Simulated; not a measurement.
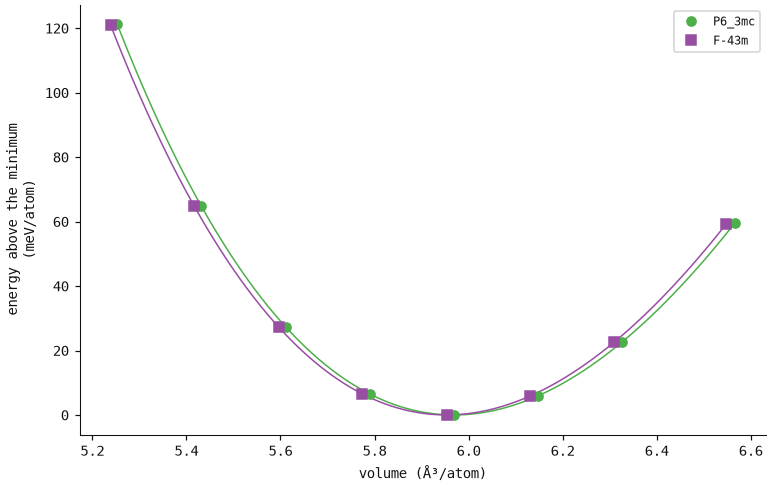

Method: third-order Birch-Murnaghan fit to density functional energies at scaled volumes of the given relaxed cell, shape and atoms relaxed at each volume (as far as symmetry leaves them free); energies count from the fitted minimum; plane waves with PAW datasets, Γ-centred k mesh. Level: PBE, no spin polarisation.

- wave cutoff: 420 eV
- occupations: Gaussian
- smearing width: 0.02 eV

**Figure.** Energy above the minimum against volume, with one curve for each structure, for BN. Each energy curve has its own zero, so the curves don't rank the structures.

Settings that differ: P6_3mc: k mesh 12×12×6; F-43m: k mesh 12×12×12.

The fitted equilibrium volumes, smallest first, are F-43m 5.953, P6_3mc 5.969 Å³/atom. The fitted bulk moduli, smallest first, are P6_3mc 371, F-43m 371 GPa.

Cost: 16 of the runs behind this (inputs of 2 to 4 atoms) took 0.96 to 8.7 s of wall time each (median 6 s), on one thread of Arm Neoverse V1 or Arm Neoverse V2. The hosts were shared with other jobs. The program was a development build.
